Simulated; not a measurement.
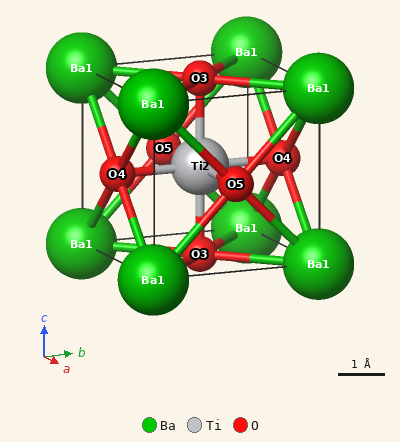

Figure 1. The structure as given in the input (ball-and-stick view of the cell of the calculation, seen slightly off an axis; atoms are numbered from 1 in the order of the input).

**Geometry relaxation, with input and output: BaTiO₃**

BaTiO₃ (5 atoms in the cell), computed with DFT PBE+U, scalar-relativistic, plane waves, PAW, Ueff = 4 eV on Ti d, no spin polarisation.

The structure derives from an entry of the Crystallography Open Database. It belongs to a series of runs on one base structure; here: volume × 0.91, shape and atoms relaxed. Figures and captions count atoms from 1; the log counts them from 0 in places.

What the program printed:
```
Ba: projections on atomic orbitals take those of the free atom [Kr 4d10] 5s2 5p6 6s2, of charge +0.00 (hamiltonian.pseudopotentials.projection_atoms); the dataset's partial waves leave at most 9.7e-6 of an orbital's norm unspanned inside its sphere
Ti: projections on atomic orbitals take those of the free atom [Ne] 3s2 3p6 3d2 4s2, of charge +0.00 (hamiltonian.pseudopotentials.projection_atoms); the dataset's partial waves leave at most 4.1e-7 of an orbital's norm unspanned inside its sphere
O: projections on atomic orbitals take those of the free atom [He] 2s2 2p4, of charge +0.00 (hamiltonian.pseudopotentials.projection_atoms); the dataset's partial waves leave at most 1.9e-8 of an orbital's norm unspanned inside its sphere
Engine: dft, x86_64-unknown-linux-gnu
Pseudopotentials: kind: paw
Pseudopotential: Ba, paw, valence charge 10, recommended cutoff 420 eV (normal), Ba.paw
Pseudopotential: Ti, paw, valence charge 12, recommended cutoff 420 eV (normal), Ti.paw
Pseudopotential: O, paw, valence charge 6, recommended cutoff 420 eV (normal), O.paw
Functional definition: PBE
  parameter kappa = 0.804
  parameter beta = 0.06672455060314922
  exchange = pbe_x(kappa = kappa, mu = beta*pi^2/3)
  correlation = pbe_c(beta = beta)
Crystal: 5 atoms, lattice volume = 60.508 Å³
Basis set: ecut = 420 eV, 1213 PW (Γ), exchange–correlation on 54×54×54 points (8 copies of the dense FFT grid, shifted against one another)
Bands: 25, of which v1, the nominal top of the filled ones, is band 20 counted from 1 (19 counted from 0)
Symmetry: 6 space group operations
Space group: R3m (ITA 160), of the structure as read, at distance tolerance 3.9e-5 Å
k-points: 32 of 216 (time reversal used)
Non-local potential: Ba, projectors of the file, l = 0: 3, l = 1: 2, l = 2: 2, l = 3: 2
Non-local potential: Ti, projectors of the file, l = 0: 3, l = 1: 2, l = 2: 3, l = 3: 1
Non-local potential: O, projectors of the file, l = 0: 2, l = 1: 2, l = 2: 1
PAW form: soft (Blöchl's): semilocal exchange-correlation on the pseudo side does not see the compensation charge
PAW one-centre angular grid: Ba, 194 points (default); XC on 64 Gauss nodes
PAW one-centre angular grid: Ti, 590 points (default); XC on 64 Gauss nodes
PAW one-centre angular grid: O, 110 points (default); XC on 64 Gauss nodes
Initial density: superposition of atomic densities (chi_scale 0.1, normalization cell, long waves kept (reshape's long-wave potential 0.00 eV rms))
Initial wavefunctions: pseudopotential atomic-orbital guess
Functional: x = pbe(κ = 0.804, μ = 0.2195149727645171), c = pbe(β = 0.06672455060314922)
SCF iter   1: F=—  HF=-10156.605365 eV  |F-HF|=—  |Δ(HF+E_count)|=         —  Δρ=6.29e-2  dr2=3.45e0  ethr=3.10e-3  ⟨swp⟩=7.7  Hψ=4385  notcnv=0
preconditioner: auto → Resta (q_TF=auto, 2.546 Å⁻¹)  ε∞=4.9  [insulator: Δε(μ)=3.643 eV  Ē_g=13.748 eV  σ=0.020 eV  W_gap=1.00  n_scr=18 (ndim 8)  ℏωp=27.0 eV  f_vac=0.000  D(μ)=0.00/eV (n_scr^D=0)  ε∞_Penn≈4.9]
SCF iter   2: F=—  HF=-10155.957310 eV  |F-HF|=—  |Δ(HF+E_count)|=   6.48e-1  Δρ=3.34e-2  dr2=5.74e-1  ethr=3.10e-3  ⟨swp⟩=3.0  Hψ=2158  notcnv=0  defer=32
SCF iter   3: F=—  HF=-10155.899924 eV  |F-HF|=—  |Δ(HF+E_count)|=   5.74e-2  Δρ=1.43e-2  dr2=1.49e-1  ethr=1.43e-3  ⟨swp⟩=2.5  Hψ=1333  notcnv=0  defer=32
SCF iter   4: F=—  HF=-10155.899237 eV  |F-HF|=—  |Δ(HF+E_count)|=   6.87e-4  Δρ=6.12e-3  dr2=1.93e-2  ethr=3.73e-4  ⟨swp⟩=2.9  Hψ=1365  notcnv=0  defer=32
SCF iter   5: F=—  HF=-10155.900697 eV  |F-HF|=—  |Δ(HF+E_count)|=   1.46e-3  Δρ=1.54e-3  dr2=1.26e-3  ethr=4.81e-5  ⟨swp⟩=3.6  Hψ=1754  notcnv=0  defer=32
SCF iter   6: F=—  HF=-10155.901086 eV  |F-HF|=—  |Δ(HF+E_count)|=   3.88e-4  Δρ=3.03e-4  dr2=5.47e-5  ethr=3.14e-6  ⟨swp⟩=2.4  Hψ=1463  notcnv=0  defer=32
SCF iter   7: F=—  HF=-10155.901111 eV  |F-HF|=—  |Δ(HF+E_count)|=   2.48e-5  Δρ=6.35e-5  dr2=1.85e-6  ethr=1.37e-7  ⟨swp⟩=2.1  Hψ=1376  notcnv=0  defer=32
SCF iter   8: F=—  HF=-10155.901113 eV  |F-HF|=—  |Δ(HF+E_count)|=   2.11e-6  Δρ=1.34e-5  dr2=1.51e-7  ethr=4.63e-9  ⟨swp⟩=2.2  Hψ=1372  notcnv=0  defer=32
SCF iter   9: F=-10155.901113 eV  HF=-10155.901113 eV  |F-HF|=1.36e-10  |Δ(HF+E_count)|=   8.09e-8  Δρ=2.74e-6  dr2=4.60e-9  ethr=2.50e-10  ⟨swp⟩=14.6  Hψ=6072  notcnv=0
SCF 1 converged in 9 iterations: F = -10155.901113 eV  dr2 = 4.60e-9
  greatest PAW one-centre occupation: 0.999 electrons in one spin orbital (limit 2), on the Ti atom at site 1 (counted from 0), in its partial waves of l = 0
relax step   1: F+E_penalty+E_count = -10155.90111277 eV  Δ(F+E_penalty+E_count) = +0.000e0 eV  max|allowed force component| = 2.564e-3 eV/Å  Δτ_max = 0.0000 Å  P = +14.927 GPa  Ω = 60.508 Å³  fix = [volume]  reactions: volume +14.927 GPa  (9 SCF iters, dr2 threshold 1.00e-7 eV, accepted)
Initial density: handed on by an earlier stage of this run
Initial wavefunctions: pseudopotential atomic-orbital guess (no wavefunctions were taken with the density)
iter 1 solved again at ethr=1.96e-8 eV; its pass at ethr=3.10e-3 eV (dr2=7.83e-6 eV) is discarded
SCF iter   1: F=—  HF=-10155.901112 eV  |F-HF|=—  |Δ(HF+E_count)|=         —  Δρ=2.67e-6  dr2=4.22e-9  ethr=1.96e-8  ⟨swp⟩=3.5  Hψ=6459  notcnv=0
preconditioner: auto → Resta (q_TF=auto, 2.546 Å⁻¹)  ε∞=5.8  [insulator: Δε(μ)=2.412 eV  Ē_g=12.331 eV  σ=0.020 eV  W_gap=1.00  n_scr=18 (ndim 8)  ℏωp=27.0 eV  f_vac=0.000  D(μ)=0.00/eV (n_scr^D=0)  ε∞_Penn≈5.8]
SCF iter   2: F=—  HF=-10155.901113 eV  |F-HF|=—  |Δ(HF+E_count)|=   9.22e-7  Δρ=1.45e-6  dr2=1.21e-9  ethr=1.06e-11  ⟨swp⟩=2.9  Hψ=1483  notcnv=0
SCF iter   3: F=—  HF=-10155.901113 eV  |F-HF|=—  |Δ(HF+E_count)|=  7.66e-10  Δρ=8.85e-7  dr2=5.21e-10  ethr=3.03e-12  ⟨swp⟩=2.6  Hψ=1259  notcnv=0
SCF iter   4: F=-10155.901113 eV  HF=-10155.901113 eV  |F-HF|=3.09e-11  |Δ(HF+E_count)|=  6.93e-10  Δρ=3.03e-7  dr2=4.59e-11  ethr=1.00e-12  ⟨swp⟩=5.2  Hψ=4309  notcnv=0
SCF 2 converged in 4 iterations: F = -10155.901113 eV  dr2 = 4.59e-11
relax step   2: F+E_penalty+E_count = -10155.90111278 eV  Δ(F+E_penalty+E_count) = -2.245e-9 eV  max|allowed force component| = 2.564e-3 eV/Å  Δτ_max = 0.0000 Å  P = +14.927 GPa  Ω = 60.508 Å³  fix = [volume]  reactions: volume +14.927 GPa  stress off target by 3.87e-3 GPa on what of the cell is left free  SCF on the basis re-selected at this cell (its energy is not comparable with the rows above)  (4 SCF iters)
```

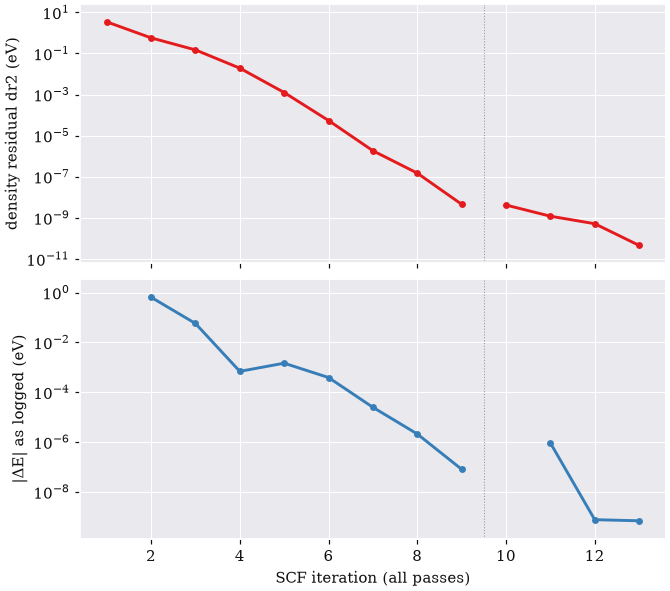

Figure 2. Convergence of the self-consistent field: density residual dr2 and size of the energy change against the SCF iteration. The dotted lines part the SCF passes of the relaxation: geometry steps, rejected trials and re-solves on a re-selected basis. The passes take 9 and 4 iterations.

```
basis re-selected at this cell: Δ(F+E_penalty+E_count) = -2.245e-9 eV, ΔP = +0.000 GPa vs the last step (what re-selecting the basis moved, of the pressure what is left beyond the Pulay correction that the steps carried, after the strain that the cell walked since its last selection, with what the two solves' SCF thresholds leave and, on support functions, any second-order correction that the steps lacked; it is no measure of the basis error at this ecutwfc). This SCF's stress stands 3.87e-3 GPa from its target on what of the cell is left free (relax.cell.stress_tol is 1.00e-1 GPa) and its largest allowed force component is 2.56e-3 eV/Å (relax.f_tol is 1.00e-2 eV/Å): within both
SCF converged after 4 iterations
Free energy (F): -10155.901113 eV
Harris-Foulkes:  -10155.901113 eV  (|F-HF|=3.09e-11)
Internal energy: -10155.901113 eV  (E = F + TS)
E sigma→0 (E₀):  -10155.901113 eV
Fermi energy:    12.524833 eV
--- Per-component energies (eV) ---
  E_band       = -107.688838
  E_kinetic    = 977.072629
  E_local      = -2017.438943  (includes V_loc(G=0)·N_el)
  E_nonlocal   = 202.542057
  E_hartree    = 792.920233
  E_xc         = -493.787606
  E_vxc        = -549.285532  (∫ρ·V_xc dr)
  E_hubbard    = 3.381460  (on-site DFT+U / exact-exchange correction)
  E_vhub       = 2.334128  (the Hubbard potential's part of the band-sum identity)
  E_paw        = -6744.682712  (= ΣΔE_a)
  E_vpaw       = -308.761183  (= ΣTr[D̂ρ^β])
  E_aug_tail   = 0.007475  (compensation charges beyond the density's cutoff)
  E_ewald      = -2875.915705
  E_smearing   = -0.000000  (= −TS)
  E_closure    = 0.000000  (closes the sum)
  Σ components = -10155.901113   (vs F -10155.901113, Δ=0.00e0)
--- Forces (eV/Å), atoms counted from 1 ---
  atom   1  Ba    -0.00000000    -0.00000000    -0.00037679
  atom   2  Ti     0.00000000     0.00000000    -0.00256211
  atom   3  O      0.00000000    -0.00133356     0.00098230
  atom   4  O     -0.00115490     0.00066678     0.00098230
  atom   5  O      0.00115490     0.00066678     0.00098230
  max |Σ_I F_I| component: 8.00e-6 eV/Å
--- Stress (GPa, compression-positive) ---
       14.928613       0.000000       0.000000
        0.000000      14.928613      -0.000000
        0.000000       0.000000      14.922809
  P = ⅓ Tr σ = 14.9267 GPa (149.267 kbar)
--- Band table (eV; the first three rows and the last of 32) ---
  k-point 0: bands = ["-46.0624", "-22.2684", "-22.2684", "-22.2684", "-13.2266", "-5.7036", "-4.9450", "-4.9450", "1.5551", "1.5551", "1.5551", "8.9715", "8.9717", "8.9717", "10.0924", "10.0924", "10.0925", "11.2352", "11.2353", "11.2353", "13.7307", "13.7307", "13.7308", "15.4282", "15.4282"]
  k-point 1: bands = ["-46.0621", "-22.2832", "-22.2678", "-22.2678", "-13.1858", "-5.7423", "-4.9365", "-4.9215", "1.6113", "1.6114", "1.6938", "8.4822", "8.8729", "8.8730", "9.8536", "9.8588", "9.8589", "10.5845", "11.0466", "11.0467", "13.7628", "14.2053", "14.2053", "15.4506", "16.1591"]
  k-point 2: bands = ["-46.0611", "-22.3128", "-22.2665", "-22.2665", "-13.1016", "-5.9118", "-4.9192", "-4.7601", "1.7298", "1.7298", "1.9670", "7.5535", "8.5616", "8.5616", "9.4407", "9.6194", "9.6195", "9.6887", "10.7260", "10.7262", "13.8291", "15.0221", "15.0221", "15.4741", "17.2085"]
  k-point 31: bands = ["-46.0593", "-22.3204", "-22.3204", "-22.3204", "-12.8675", "-4.7408", "-4.7407", "-4.7407", "0.7395", "0.7395", "0.7395", "6.5516", "7.2924", "7.2924", "9.1579", "9.1580", "9.1580", "11.3189", "11.3190", "11.3190", "16.0404", "16.0404", "16.0404", "18.3377", "18.3379"]
Occupation matrices written to [file]
--- Relaxed structure (1 steps of the walk, 1 accepted, 1 SCFs on fresh bases) ---
  F+E_penalty+E_count = -10155.90111278 eV   max|allowed force component| = 2.564e-3 eV/Å   (the final SCF, on the basis selected at the relaxed cell)
  cell:  # Å, volume = 60.5083 Å³
    - [2.7760051955054346, 1.6027273468968624, 2.2666466984]
    - [-2.7760051955054346, 1.6027273468968624, 2.2666466984]
    - [0.0, -3.2054546937937247, 2.2666466984]
  atoms:
    - { symbol: Ba, position: [-0.004219284700000001, -0.004219284700000001, -0.004219284700000001] }
    - { symbol: Ti, position: [0.49585088959999996, 0.49585088959999996, 0.49585088959999996] }
    - { symbol: O, position: [0.4956998825000001, 0.4956998825000001, 0.9956686301] }
    - { symbol: O, position: [0.49569988249999997, 0.9956686301, 0.4956998825] }
    - { symbol: O, position: [0.9956686301, 0.49569988249999997, 0.4956998825] }
```

Trajectory as extended XYZ (Å, eV, eV/Å), 2 frames, from step=1 to step=2:
```
5
Lattice="2.7760 1.6027 2.2666 -2.7760 1.6027 2.2666 0.0000 -3.2055 2.2666" Properties=species:S:1:pos:R:3:forces:R:3 step=1 energy=-10155.90111 pressure_GPa=14.93
Ba    0.0000    0.0000   -0.0287    0.0000   0.0000  -0.0004
Ti    0.0000    0.0000    3.3718    0.0000   0.0000  -0.0026
O     0.0000   -1.6026    4.5040    0.0000  -0.0013   0.0010
O    -1.3879    0.8013    4.5040   -0.0012   0.0007   0.0010
O     1.3879    0.8013    4.5040    0.0012   0.0007   0.0010
5
Lattice="2.7760 1.6027 2.2666 -2.7760 1.6027 2.2666 0.0000 -3.2055 2.2666" Properties=species:S:1:pos:R:3:forces:R:3 step=2 energy=-10155.90111 pressure_GPa=14.93
Ba    0.0000    0.0000   -0.0287    0.0000   0.0000  -0.0004
Ti    0.0000    0.0000    3.3718    0.0000   0.0000  -0.0026
O     0.0000   -1.6026    4.5040    0.0000  -0.0013   0.0010
O    -1.3879    0.8013    4.5040   -0.0012   0.0007   0.0010
O     1.3879    0.8013    4.5040    0.0012   0.0007   0.0010
```

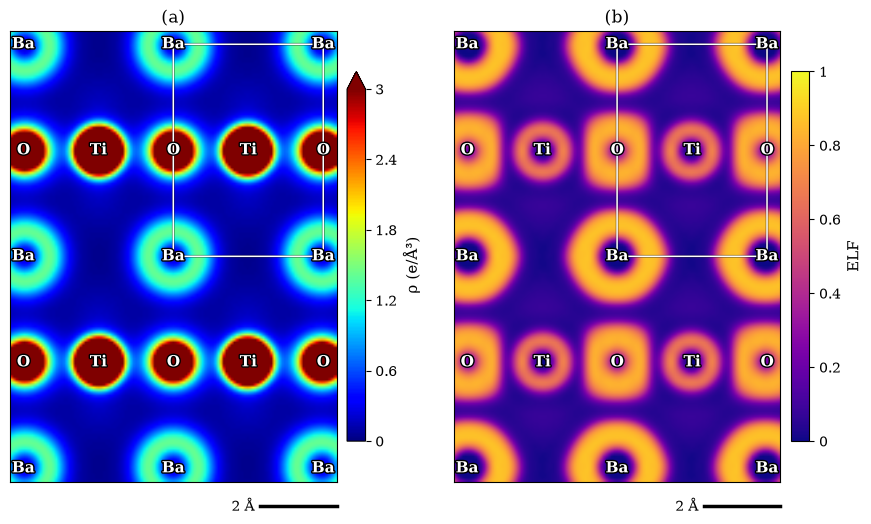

Figure 3. (a) valence charge density (pseudo); (b) electron localisation function on the (011) plane of the conventional cell. The plane passes through Ba, Ti and O nuclei. Ti–O (1.96 Å): the density is about 0.7 e/Å³ at the midpoint; the ELF is about 0.20 at the midpoint. Away from the nuclei the density in this plane falls to 0.04 e/Å³ at its lowest. The strong features right at Ba and Ti lie inside the PAW spheres (semicore, d or f shells) and say nothing about bonding. The plotted fields are those of the smooth pseudo-waves, so they aren't physical inside the PAW spheres.

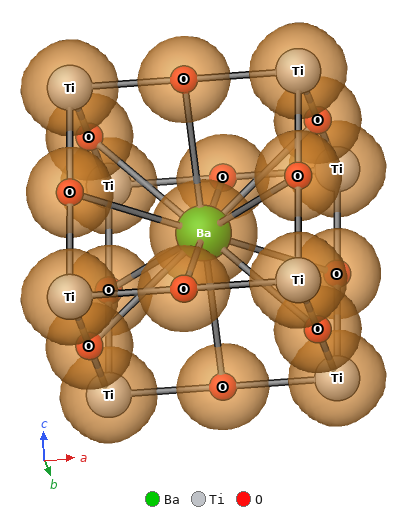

Figure 4. Isosurface of the valence electron density at 1 e/Å³ (orange), seen at an oblique angle. Sticks mark near contacts. The outline is the cell set on symmetry axes. At this value the density breaks into separate islands; it holds about 65 % of the electrons treated as valence (semicore included). It is pinched off along the Ti–O (1.96 Å) and Ba–O (2.78 Å) contacts. On the grid the lowest density along these lines, outside the cores, is 0.7 e/Å³ (Ti–O, 1.96 Å) and 0.19 e/Å³ (Ba–O, 2.78 Å).

The run was set up as follows.

Input file:
```yaml
crystal:
  lattice:
    - [2.7760051955, 1.6027273469, 2.2666466984]
    - [-2.7760051955, 1.6027273469, 2.2666466984]
    - [0.0, -3.2054546938, 2.2666466984]
  atoms:
    - { symbol: Ba, position: [-0.0042192847, -0.0042192847, -0.0042192847] }
    - { symbol: Ti, position: [0.4958508896, 0.4958508896, 0.4958508896] }
    - { symbol: O, position: [0.4956998825, 0.4956998825, 0.9956686301] }
    - { symbol: O, position: [0.4956998825, 0.9956686301, 0.4956998825] }
    - { symbol: O, position: [0.9956686301, 0.4956998825, 0.4956998825] }
basis:
  ecutwfc: 420
kpoints:
  mp_grid: { grid: [6, 6, 6] }
hamiltonian:
  xc: pbe
  hubbard: { sites: [{ species: Ti, l: d, u_eff: 4.0 }] }
scf:
  occupations: { method: gaussian, width: 0.02 }
output:
  forces: true
  stress: true
  eigenvalues: true
  write_density: true
  write_potential: true
  elf: true
  volumetric_format: npy
relax:
  adjacent_minimum: "off"
  f_tol: 0.01
  max_steps: 30
  cell: { stress_tol: 0.1, fix: [volume] }
```

Run as:
```bash
dft run input.yaml --threads 1 --pin off --max-ram 2560MiB --backend cpu --events-out ev --progress --plain --runs-dir out
```

Key numbers:

| quantity | value |
| --- | --- |
| outcome | converged |
| space group (tolerance 0.01 Å) | Pm-3m (221) |
| electrons treated | 40 |
| free energy | −10155.9011 eV |
| Fermi energy | 12.525 eV |
| gap on the k-point mesh | 2.41 eV |
| pressure | 14.93 GPa |
| final volume | 60.51 Å³ |
| largest force (length of the vector) at the end | 0.003 eV/Å |
| final cell | a = 3.926 Å, b = 3.926 Å, c = 3.926 Å, α = 90.00°, β = 90.00°, γ = 90.00° |
| hardware | 1 thread of an x86-64 CPU, shared host |
| wall time | 8 s |
| peak memory | 0.48 GiB |

Notes:

The cell is under a pressure of 14.9 GPa at this level, so it is not at its volume of zero pressure.
